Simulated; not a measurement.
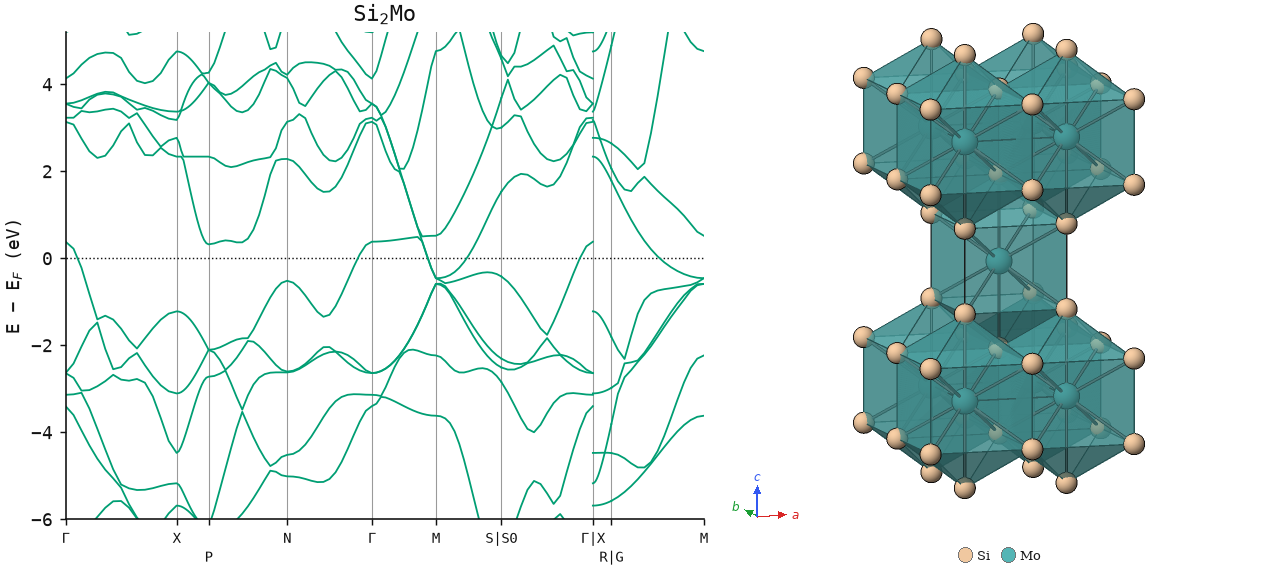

Band structure, beside the structure. Energies are counted from the Fermi level.

This input was run:

```
crystal:
  lattice:
    - [-1.5950350863, 1.5950350863, 3.9106920024]
    - [1.5950350863, -1.5950350863, 3.9106920024]
    - [1.5950350863, 1.5950350863, -3.9106920024]
  atoms:
    - { symbol: Si, position: [0.3350596646, 0.3350596646, 0.0] }
    - { symbol: Si, position: [0.6649403354, 0.6649403354, 0.0] }
    - { symbol: Mo, position: [0.0, 0.0, 0.0] }
basis:
  ecutwfc: 420
kpoints:
  mp_grid: { grid: [18, 18, 18] }
  band_path:
    path:
      - [[0.0, 0.0, 0.0], [0.0, 0.0, 0.5], [0.25, 0.25, 0.25], [0.0, 0.5, 0.0], [0.0, 0.0, 0.0], [0.5, 0.5, -0.5], [0.2915885, 0.7084115, -0.2915885]]
      - [[-0.2915885, 0.2915885, 0.2915885], [0.0, 0.0, 0.0]]
      - [[0.0, 0.0, 0.5], [-0.083177, 0.083177, 0.5]]
      - [[0.5, 0.5, -0.083177], [0.5, 0.5, -0.5]]
    npoints: 14
hamiltonian:
  xc: pbesol
scf:
  occupations: { method: gaussian, width: 0.1 }
  n_extra_bands: 7
output:
  forces: true
  stress: true
  eigenvalues: true
  populations: true
  dos: { projected: true, de: 0.02, nscf_kmesh: { grid: [27, 27, 27] } }
  bader: true
```

Command:
```bash
dft run input.yaml --threads 1 --pin off --max-ram 2560MiB --backend cpu --events-out ev --progress --plain --runs-dir out
```

> Metal, semiconductor or insulator?

A metal: 2 bands cross the Fermi level along this path.

> Which levels at N lie nearest to the Fermi level?

At N the nearest levels lie 0.52 eV below and 2.28 eV above the Fermi level.

Cost: the PBEsol single point behind this (3 atoms in its input) took 71 s of wall time on one thread of Arm Neoverse V2, with a peak memory of 0.81 GiB. The host was shared, so the time is rough. The program was a development build.
